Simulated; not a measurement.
# SrFe2P2: magnetic states

The task, for SrFe2P2: make a base run at the listed cell, then find which magnetic order is lowest.

Computed with an electronic-structure code (DFT PBE, scalar-relativistic, plane waves, PAW for the base; runs at other levels say so in their headings and inputs, unless a step's input says otherwise).

1 further run of the same task is left out (it didn't finish).

### 1 The starting structure

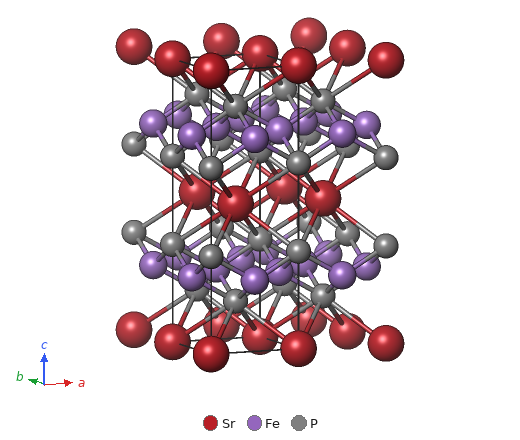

The starting structure, seen slightly off an axis (strontium red, iron purple, phosphorus grey). 2×2×1 cells are drawn. Atoms on the faces are drawn again on the opposite ones. The cell drawn here is the conventional one.

As a file:

```
Sr Fe P
1.0
    -1.89501    1.89501    5.67020
     1.89501   -1.89501    5.67020
     1.89501    1.89501   -5.67020
Sr Fe P
1 2 2
Direct
  0.00000 0.00000 0.00000
  0.75000 0.25000 0.50000
  0.25000 0.75000 0.50000
  0.65584 0.65584 0.00000
  0.34416 0.34416 0.00000
```

The structure comes from the Materials Project (structure only); it is used as listed.

### 2 Probe: one point at the start

File input.yaml:

```yaml
crystal:
  lattice:
    - [-1.895010939, 1.895010939, 5.6702025192]
    - [1.895010939, -1.895010939, 5.6702025192]
    - [1.895010939, 1.895010939, -5.6702025192]
  atoms:
    - { symbol: Sr, position: [0.0, 0.0, 0.0] }
    - { symbol: Fe, position: [0.75, 0.25, 0.5], spin: 4.0 }
    - { symbol: Fe, position: [0.25, 0.75, 0.5], spin: 4.0 }
    - { symbol: P, position: [0.65583807, 0.65583807, 0.0] }
    - { symbol: P, position: [0.34416193, 0.34416193, 0.0] }
basis:
  ecutwfc: 420
kpoints:
  mp_grid: { grid: [6, 6, 6] }
hamiltonian:
  xc: pbe
scf:
  occupations: { method: gaussian, width: 0.1 }
output:
  forces: true
  stress: true
  eigenvalues: true
  populations: true
magnetization:
  spin_polarized: true
```

On the command line:

```console
$ dft run input.yaml --threads 1 --pin off --max-ram 2560MiB --backend cpu --events-out ev --progress --plain --runs-dir out
```

The program printed, shortened:

```text
Warning: RAYON_NUM_THREADS=1 ignored (pool sized by the plan → 1); use --threads N
[...]
Pseudopotentials: kind: paw
Pseudopotential: Sr, paw, valence charge 10, recommended cutoff 420 eV (normal), Sr.paw
Pseudopotential: Fe, paw, valence charge 16, recommended cutoff 420 eV (normal), Fe.paw
Pseudopotential: P, paw, valence charge 5, recommended cutoff 420 eV (normal), P.paw
Functional definition: PBE
[...]
Crystal: 5 atoms, lattice volume = 81.448 Å³
Basis set: ecut = 420 eV, 1599 PW (Γ), FFT grids on a1+a3, a2+a3, a3, exchange–correlation on 54×54×90 points (8 copies of the dense FFT grid, shifted against one another)
Bands: 36, of which v1, the nominal top of the filled ones, is band 26 counted from 1 (25 counted from 0)
Symmetry: 16 space group operations
Space group: I4/mmm (ITA 139), of the structure as read, at distance tolerance 4.3e-5 Å
Magnetic group: BNS 139.531 (UNI 1191), of the structure as read, at distance tolerance 4.3e-5 Å
k-points: 30 of 216
[...]
Starting moments: Σ|m| = 8 μB on 2 of 5 sites
[...]
SCF iter   1: F=—  HF=-14023.267058 eV  |F-HF|=—  |Δ(HF+E_count)|=         —  Δρ=2.18e-1 (↑2.18e-1 ↓1.14e-1)  dr2=9.45e0  dr2_m=2.01e1  M=1.901 μB ∫|m|=2.514 μB  β_m=0.30  ethr=3.10e-3  ⟨swp⟩=8.8  Hψ=11241  notcnv=0
[...]
spin=Collinear: Kerker preconditioning applied to the charge; magnetization (m = ρ↑ − ρ↓) channel mixes plain (no charge-response kernel on spin).
[...]
SCF iter  13: F=-14020.756687 eV  HF=-14020.756687 eV  |F-HF|=7.37e-9  |Δ(HF+E_count)|=  6.98e-10  Δρ=1.48e-6 (↑1.41e-6 ↓1.48e-6)  dr2=7.88e-9  dr2_m=1.47e-12  M=0.000 μB ∫|m|=0.000 μB  ethr=4.49e-11  ⟨swp⟩=10.3  Hψ=10390  notcnv=0
[...]
WARN: the starting moments were not kept: the SCF closed with an absolute magnetisation of 2.0e-6 μB, where they sum to 8 μB in size (2 sites). That is at most 0.1 of that sum. Measured as dr2_m measures the in/out step, that magnetisation stands 2.1e-12 eV from none, at or under the [...]
SCF converged after 13 iterations
Magnetization: 0.0000 μB (26.0000 up, 26.0000 down)
Absolute magnetization: 0.0000 μB (∫|ρ↑−ρ↓|, with the PAW one-centre terms)
Spin contamination: 0.0000 ħ² per cell (⟨S²⟩ above its minimum at these occupations)
Per-site moments (μB) at R_I (Å): [(-1.2226012630786511e-8, 1.3242062754988995), (6.97858617569308e-7, 0.89725499753798), (6.978586175058772e-7, 0.89725499753798), (-9.239731802534887e-8, 0.89725499753798), (-9.239731820056965e-8, 0.89725499753798)]
Free energy (F): -14020.756687 eV
[...]
E sigma→0 (E₀):  -14020.751469 eV
Entropy (-TS):   -0.010436 eV (-2.087 meV/atom)
Fermi energy:    12.659553 eV
[...]
--- Forces (eV/Å), atoms counted from 1 ---
  atom   1  Sr     0.00000000    -0.00000000     0.00000000
  atom   2  Fe    -0.00000000     0.00000000    -0.00000000
  atom   3  Fe     0.00000000     0.00000000     0.00000000
  atom   4  P     -0.00000000    -0.00000000    -0.49072094
  atom   5  P      0.00000000     0.00000000     0.49072094
[...]
--- Stress (GPa, compression-positive) ---
        3.216483       0.000000       0.000000
        0.000000       3.216483      -0.000000
        0.000000      -0.000000       2.167239
  P = ⅓ Tr σ = 2.8667 GPa (28.667 kbar)
--- Band table (eV; the first three rows and the last of 60) ---
[...]
--- Löwdin populations: 5 sites ---
  site symbol       q [e]    m [muB]
     0     Sr      8.4245    -0.0000
     1     Fe     15.8531     0.0000
     2     Fe     15.8531     0.0000
     3      P      5.4404    -0.0000
     4      P      5.4404    -0.0000
  spilling = 0.019012 (of n_electrons = 52.000000)
```

Run time: 20 s. Hardware: 1 thread of Arm Neoverse V1, shared host; peak memory 0.44 GiB.

Per atom:

```tsv
atom	Löwdin electrons
Sr1	8.42
Fe2	15.85
Fe3	15.85
P4	5.44
P5	5.44
```

The Löwdin counts miss 0.99 of the 52 electrons, which the atomic orbitals do not span, so they are no charges.

Read-out: pressure 2.9 GPa, largest force 0.49 eV/Å, gap on this mesh none (metal). The gap decides the next run's mesh: 14×14×14 points.

### 3 Base run on a denser mesh

File input.yaml:

```yaml
crystal:
  lattice:
    - [-1.895010939, 1.895010939, 5.6702025192]
    - [1.895010939, -1.895010939, 5.6702025192]
    - [1.895010939, 1.895010939, -5.6702025192]
  atoms:
    - { symbol: Sr, position: [0.0, 0.0, 0.0] }
    - { symbol: Fe, position: [0.75, 0.25, 0.5] }
    - { symbol: Fe, position: [0.25, 0.75, 0.5] }
    - { symbol: P, position: [0.65583807, 0.65583807, 0.0] }
    - { symbol: P, position: [0.34416193, 0.34416193, 0.0] }
basis:
  ecutwfc: 420
kpoints:
  mp_grid: { grid: [14, 14, 14] }
hamiltonian:
  xc: pbe
scf:
  occupations: { method: gaussian, width: 0.1 }
output:
  forces: true
  stress: true
  eigenvalues: true
  populations: true
  write_density: true
  write_potential: true
  elf: true
  volumetric_format: npy
```

On the command line:

```console
$ dft run input.yaml --threads 1 --pin off --max-ram 2560MiB --backend cpu --events-out ev --progress --plain --runs-dir out
```

The program printed, shortened:

```text
Warning: RAYON_NUM_THREADS=1 ignored (pool sized by the plan → 1); use --threads N
[...]
[... 5 set-up lines as earlier in the session ...]
[...]
Crystal: 5 atoms, lattice volume = 81.448 Å³
Basis set: ecut = 420 eV, 1599 PW (Γ), exchange–correlation on 90×90×90 points (8 copies of the dense FFT grid, shifted against one another)
Bands: 32, of which v1, the nominal top of the filled ones, is band 26 counted from 1 (25 counted from 0)
[... 2 set-up lines as earlier in the session ...]
k-points: 244 of 2744
[...]
SCF converged after 7 iterations
Free energy (F): -14020.761585 eV
[...]
E sigma→0 (E₀):  -14020.755248 eV
Entropy (-TS):   -0.012672 eV (-2.534 meV/atom)
Fermi energy:    12.642659 eV
[...]
--- Forces (eV/Å), atoms counted from 1 ---
  atom   1  Sr     0.00000000    -0.00000000    -0.00000000
  atom   2  Fe    -0.00000000     0.00000000     0.00000000
  atom   3  Fe     0.00000000     0.00000000    -0.00000000
  atom   4  P     -0.00000000    -0.00000000    -0.47317208
  atom   5  P      0.00000000     0.00000000     0.47317208
[...]
--- Stress (GPa, compression-positive) ---
        3.176375       0.000000       0.000000
        0.000000       3.176375       0.000000
        0.000000      -0.000000       2.250736
  P = ⅓ Tr σ = 2.8678 GPa (28.678 kbar)
--- Band table (eV; the first three rows and the last of 244) ---
[...]
--- Löwdin populations: 5 sites ---
  site symbol       q [e]
     0     Sr      8.4238
     1     Fe     15.8518
     2     Fe     15.8518
     3      P      5.4428
     4      P      5.4428
  spilling = 0.018979 (of n_electrons = 52.000000)
```

Wall time 52 s (1 thread of Arm Neoverse V1, shared host); peak memory 0.71 GiB.

By site:

```tsv
atom	Löwdin electrons
Sr1	8.42
Fe2	15.85
Fe3	15.85
P4	5.44
P5	5.44
```

The Löwdin counts miss 0.99 of the 52 electrons, which the atomic orbitals do not span, so they are no charges.

The maps below are laid out on this run's own conventional cell (a, b, c = 3.790, 3.790, 11.340 Å).

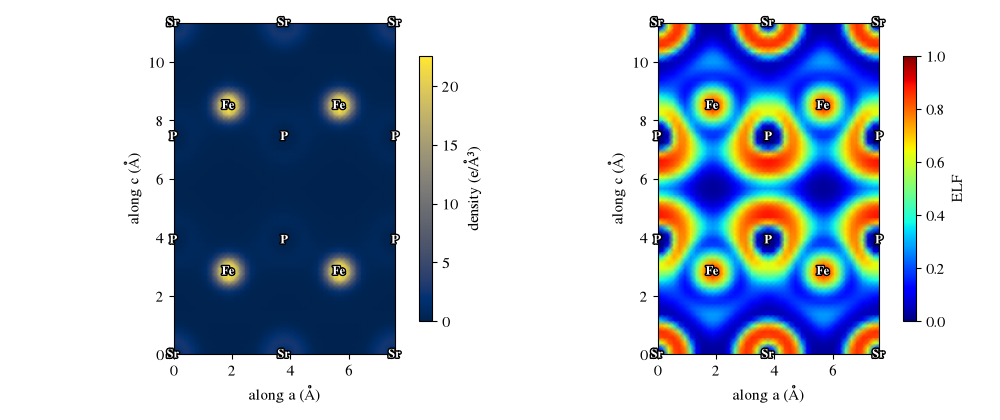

Density (left) and ELF (right) in a lattice plane of the grid's cell (edges 3.79 and 11.34 Å, at 0.000 of the third edge), which holds Sr and Fe and P. Only atoms in the plane are labelled; the density scale stops at 22.56 e/Å³. Both are smooth fields of the valence electrons: close to the nuclei they are not physical.

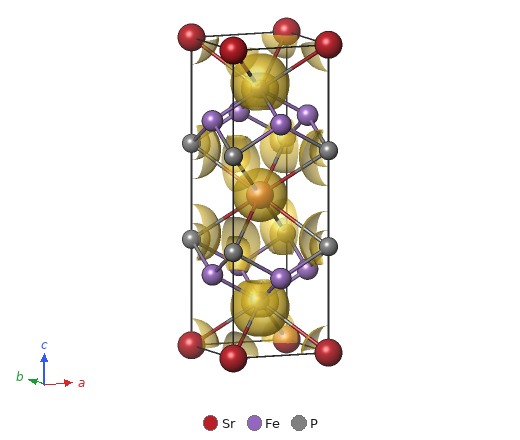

Surface of ELF = 0.71, drawn in one cell.

The highest ELF values outside the cores: 0.89 beside P, off the lines to its neighbours, 0.8 Å from P; 0.77 on the P–Fe line, 0.8 Å from P.

This run gives -2804.1510 eV/atom at zero smearing, pressure 2.87 GPa, largest force 0.473 eV/Å and no gap on the mesh.

### 4 Magnetic start: large parallel starting moments

input.yaml: that of step 3 with these lines changed.

```diff
@@ -7,4 +7,4 @@
     - { symbol: Sr, position: [0.0, 0.0, 0.0] }
-    - { symbol: Fe, position: [0.75, 0.25, 0.5] }
-    - { symbol: Fe, position: [0.25, 0.75, 0.5] }
+    - { symbol: Fe, position: [0.75, 0.25, 0.5], spin: 5.0 }
+    - { symbol: Fe, position: [0.25, 0.75, 0.5], spin: 5.0 }
     - { symbol: P, position: [0.65583807, 0.65583807, 0.0] }
@@ -19,2 +19,3 @@
   occupations: { method: gaussian, width: 0.1 }
+  lower_state_search: "off"
 output:
@@ -28 +29,3 @@
   volumetric_format: npy
+magnetization:
+  spin_polarized: true
```

On the command line:

```console
$ dft run input.yaml --threads 1 --pin off --max-ram 2560MiB --backend cpu --events-out ev --progress --plain --runs-dir out
```

The program printed, shortened:

```text
Warning: RAYON_NUM_THREADS=1 ignored (pool sized by the plan → 1); use --threads N
[...]
[... 5 set-up lines as earlier in the session ...]
[...]
Crystal: 5 atoms, lattice volume = 81.448 Å³
Basis set: ecut = 420 eV, 1599 PW (Γ), exchange–correlation on 90×90×90 points (8 copies of the dense FFT grid, shifted against one another)
Bands: 38, of which v1, the nominal top of the filled ones, is band 26 counted from 1 (25 counted from 0)
[... 2 set-up lines as earlier in the session ...]
Magnetic group: BNS 139.531 (UNI 1191), of the structure as read, at distance tolerance 4.3e-5 Å
k-points: 244 of 2744
[...]
Starting moments: Σ|m| = 10 μB on 2 of 5 sites
[...]
WARN: the starting moments were not kept: the SCF closed with an absolute magnetisation of 1.0e-5 μB, where they sum to 10 μB in size (2 sites). That is at most 0.1 of that sum. Measured as dr2_m measures the in/out step, that magnetisation stands 4.9e-11 eV from none, at or under the [...]
Free energy (F): -14020.761585 eV
[...]
E sigma→0 (E₀):  -14020.755248 eV
Entropy (-TS):   -0.012673 eV (-2.535 meV/atom)
Fermi energy:    12.642688 eV
[...]
--- Forces (eV/Å), atoms counted from 1 ---
  atom   1  Sr     0.00000000    -0.00000000     0.00000000
  atom   2  Fe     0.00000000     0.00000000     0.00000000
  atom   3  Fe     0.00000000     0.00000000    -0.00000000
  atom   4  P     -0.00000000    -0.00000000    -0.47320195
  atom   5  P      0.00000000    -0.00000000     0.47320195
[...]
--- Stress (GPa, compression-positive) ---
        3.176437       0.000000       0.000000
        0.000000       3.176437      -0.000000
        0.000000      -0.000000       2.251054
  P = ⅓ Tr σ = 2.8680 GPa (28.680 kbar)
--- Band table (eV; the first three rows and the last of 488) ---
[...]
--- Löwdin populations: 5 sites ---
  site symbol       q [e]    m [muB]
     0     Sr      8.4238     0.0000
     1     Fe     15.8518    -0.0000
     2     Fe     15.8518    -0.0000
     3      P      5.4428     0.0000
     4      P      5.4428     0.0000
  spilling = 0.018979 (of n_electrons = 52.000000)
```

It took 4.1 min on 1 thread of Arm Neoverse V1, shared host; peak memory 1.1 GiB.

By site:

```tsv
atom	Löwdin electrons
Sr1	8.42
Fe2	15.85
Fe3	15.85
P4	5.44
P5	5.44
```

The Löwdin counts miss 0.99 of the 52 electrons, which the atomic orbitals do not span, so they are no charges.

Axes a, b and c in the maps are those of this run's conventional cell (a, b, c = 3.790, 3.790, 11.340 Å).

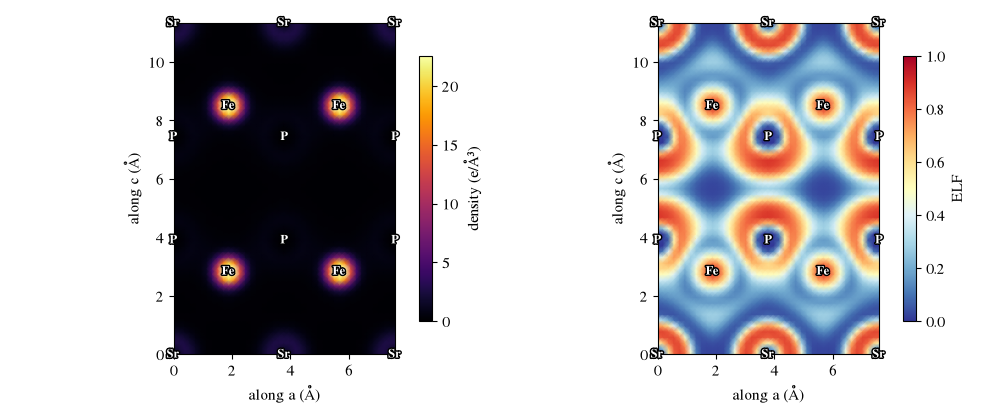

Density (left) and ELF (right) in a lattice plane of the grid's cell (edges 3.79 and 11.34 Å, at 0.000 of the third edge), which holds Sr and Fe and P. Only atoms in the plane are labelled; the density scale stops at 22.56 e/Å³. Both are smooth fields of the valence electrons: close to the nuclei they are not physical.

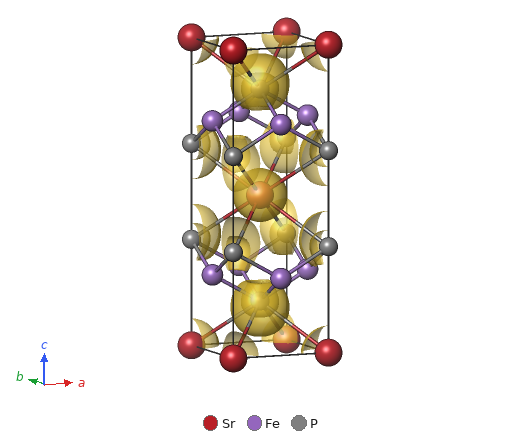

Surface of ELF = 0.71, drawn in one cell.

The highest ELF values outside the cores: 0.89 beside P, off the lines to its neighbours, 0.8 Å from P; 0.77 on the P–Fe line, 0.8 Å from P.

This run gives -2804.1510 eV/atom at zero smearing, pressure 2.87 GPa, largest force 0.473 eV/Å and no gap on the mesh. The moments have vanished. The log warns that the starting moments were lost.

### 5 Start: antiferromagnetic in the cell, signs +-

input.yaml: that of step 4 with these lines changed.

```diff
@@ -7,4 +7,4 @@
     - { symbol: Sr, position: [0.0, 0.0, 0.0] }
-    - { symbol: Fe, position: [0.75, 0.25, 0.5], spin: 5.0 }
-    - { symbol: Fe, position: [0.25, 0.75, 0.5], spin: 5.0 }
+    - { symbol: Fe, position: [0.75, 0.25, 0.5], spin: 4.0 }
+    - { symbol: Fe, position: [0.25, 0.75, 0.5], spin: -4.0 }
     - { symbol: P, position: [0.65583807, 0.65583807, 0.0] }
@@ -25,6 +25,2 @@
   populations: true
-  write_density: true
-  write_potential: true
-  elf: true
-  volumetric_format: npy
 magnetization:
```

On the command line:

```console
$ dft run input.yaml --threads 1 --pin off --max-ram 2560MiB --backend cpu --events-out ev --progress --plain --runs-dir out
```

The program printed, shortened:

```text
Warning: RAYON_NUM_THREADS=1 ignored (pool sized by the plan → 1); use --threads N
[...]
[... 5 set-up lines as earlier in the session ...]
[...]
Crystal: 5 atoms, lattice volume = 81.448 Å³
Basis set: ecut = 420 eV, 1599 PW (Γ), FFT grids on a1+a3, a2+a3, a3, exchange–correlation on 54×54×90 points (8 copies of the dense FFT grid, shifted against one another)
Bands: 36, of which v1, the nominal top of the filled ones, is band 26 counted from 1 (25 counted from 0)
Symmetry: 8 space group operations
Space group: I-4m2 (ITA 119), of the structure as read, at distance tolerance 4.3e-5 Å
Magnetic group: BNS 139.538 (UNI 1198), of the structure as read, at distance tolerance 4.3e-5 Å
k-points: 244 of 2744 (time reversal used)
[...]
Starting moments: Σ|m| = 8 μB on 2 of 5 sites
[...]
WARN: the starting moments were not kept: the SCF closed with an absolute magnetisation of 9.3e-6 μB, where they sum to 8 μB in size (2 sites). That is at most 0.1 of that sum. Measured as dr2_m measures the in/out step, that magnetisation stands 5.1e-11 eV from none, at or under the [...]
Free energy (F): -14020.761585 eV
[...]
E sigma→0 (E₀):  -14020.755248 eV
Entropy (-TS):   -0.012673 eV (-2.535 meV/atom)
Fermi energy:    12.642717 eV
[...]
--- Forces (eV/Å), atoms counted from 1 ---
  atom   1  Sr    -0.00000000     0.00000000     0.00000000
  atom   2  Fe    -0.00000000    -0.00000000     0.00000000
  atom   3  Fe     0.00000000     0.00000000     0.00000000
  atom   4  P      0.00000000    -0.00000000    -0.47322451
  atom   5  P      0.00000000     0.00000000     0.47322451
[...]
--- Stress (GPa, compression-positive) ---
        3.176208       0.000000       0.000000
       -0.000000       3.176208       0.000000
        0.000000       0.000000       2.251098
  P = ⅓ Tr σ = 2.8678 GPa (28.678 kbar)
--- Band table (eV; the first three rows and the last of 488) ---
[...]
--- Löwdin populations: 5 sites ---
  site symbol       q [e]    m [muB]
     0     Sr      8.4238     0.0000
     1     Fe     15.8518    -0.0000
     2     Fe     15.8518    -0.0000
     3      P      5.4428     0.0000
     4      P      5.4428     0.0000
  spilling = 0.018980 (of n_electrons = 52.000000)
```

Run time: 5.2 min. Hardware: 1 thread of Arm Neoverse V1, shared host; peak memory 1.1 GiB.

Read-out: -2804.1510 eV/atom at zero smearing, pressure 2.87 GPa, largest force 0.473 eV/Å and no gap on the mesh. The moments have vanished. The log warns that the starting moments were lost.

### 6 Which state is lowest

All runs keep the base geometry. Signs run over the atoms with starting moments. Energies are extrapolated to zero smearing. The moments by site are integrated in spheres around the atoms, sized by the neighbour distance.

```tsv
start	ends	energy above the lowest (meV/atom)	site moments (μB)	gap on the mesh (eV)	pressure (GPa)	CPU time
no spin	non-magnetic (imposed)	0.00	none	metal	2.9	52 s
large parallel starting moments	non-magnetic	0.00	none over 0.05	metal	2.9	4.1 min
antiferromagnetic in the cell, signs +-	non-magnetic	0.00	none over 0.05	metal	2.9	5.2 min
```

### 7 Start: no spin polarisation, with r2SCAN

File input.yaml:

```yaml
crystal:
  lattice:
    - [-1.895010939, 1.895010939, 5.6702025192]
    - [1.895010939, -1.895010939, 5.6702025192]
    - [1.895010939, 1.895010939, -5.6702025192]
  atoms:
    - { symbol: Sr, position: [0.0, 0.0, 0.0] }
    - { symbol: Fe, position: [0.75, 0.25, 0.5] }
    - { symbol: Fe, position: [0.25, 0.75, 0.5] }
    - { symbol: P, position: [0.65583807, 0.65583807, 0.0] }
    - { symbol: P, position: [0.34416193, 0.34416193, 0.0] }
basis:
  ecutwfc: 500
kpoints:
  mp_grid: { grid: [14, 14, 14] }
hamiltonian:
  xc: r2scan
scf:
  occupations: { method: gaussian, width: 0.1 }
  lower_state_search: "off"
output:
  forces: true
  stress: true
  eigenvalues: true
```

On the command line:

```console
$ dft run input.yaml --threads 1 --pin off --max-ram 2560MiB --backend cpu --events-out ev --progress --plain --runs-dir out
```

The program printed, shortened:

```text
Warning: RAYON_NUM_THREADS=1 ignored (pool sized by the plan → 1); use --threads N
[...]
[... 1 set-up line as earlier in the session ...]
Pseudopotential: Sr, paw, valence charge 10, recommended cutoff 500 eV (meta_gga), Sr.paw
Pseudopotential: Fe, paw, valence charge 16, recommended cutoff 500 eV (meta_gga), Fe.paw
Pseudopotential: P, paw, valence charge 5, recommended cutoff 500 eV (meta_gga), P.paw
Functional definition: r2SCAN
[...]
Crystal: 5 atoms, lattice volume = 81.448 Å³
Basis set: ecut = 500 eV, 2041 PW (Γ), FFT grids on a1+a3, a2+a3, a3, exchange–correlation on 120×120×192 points (64 copies of the dense FFT grid, shifted against one another)
Bands: 32, of which v1, the nominal top of the filled ones, is band 26 counted from 1 (25 counted from 0)
[... 2 set-up lines as earlier in the session ...]
k-points: 244 of 2744
[...]
SCF iter   9: F=-14048.846106 eV  HF=-14048.846106 eV  |F-HF|=2.45e-8  |Δ(HF+E_count)|=   3.18e-8  Δρ=6.20e-6  dr2=5.92e-8  dr2_τ=1.48e-9  ethr=1.92e-10  ⟨swp⟩=11.8  Hψ=45709  notcnv=0
[...]
SCF converged after 9 iterations
Free energy (F): -14048.846106 eV
[...]
E sigma→0 (E₀):  -14048.839691 eV
Entropy (-TS):   -0.012829 eV (-2.566 meV/atom)
Fermi energy:    12.630390 eV
[...]
--- Forces (eV/Å), atoms counted from 1 ---
  atom   1  Sr     0.00000000    -0.00000000     0.00000000
  atom   2  Fe    -0.00000000     0.00000000     0.00000000
  atom   3  Fe     0.00000000    -0.00000000    -0.00000000
  atom   4  P     -0.00000000     0.00000000    -0.05223228
  atom   5  P      0.00000000    -0.00000000     0.05223228
[...]
--- Stress (GPa, compression-positive) ---
       -0.055987       0.000000       0.000000
        0.000000      -0.055987      -0.000000
        0.000000      -0.000000       0.441355
  P = ⅓ Tr σ = 0.1098 GPa (1.098 kbar)
--- Band table (eV; the first three rows and the last of 244) ---
[...]
```

It took 1.9 min on 1 thread of Arm Neoverse V1, shared host; peak memory 0.96 GiB.

Result: -2809.7679 eV/atom at zero smearing, pressure 0.11 GPa, largest force 0.052 eV/Å and no gap on the mesh.

Stopped at the time limit and not shown: large parallel starting moments.

### 8 Outcome

| quantity | value |
| --- | --- |
| base run | pressure 2.9 GPa, largest force 0.47 eV/Å, no gap on the mesh |
| magnetic state | non-magnetic from all starts in the table |
| no spin polarisation with r2SCAN | pressure 0.1 GPa, no gap on the mesh |

What this shows: No start in the table keeps a moment. The listed cell is far from this method's equilibrium (2.9 GPa, forces up to 0.47 eV/Å), so its values are not those of the relaxed crystal. A spin-polarised run here lost its starting moments, which speaks against magnetism, though one start doesn't rule it out.
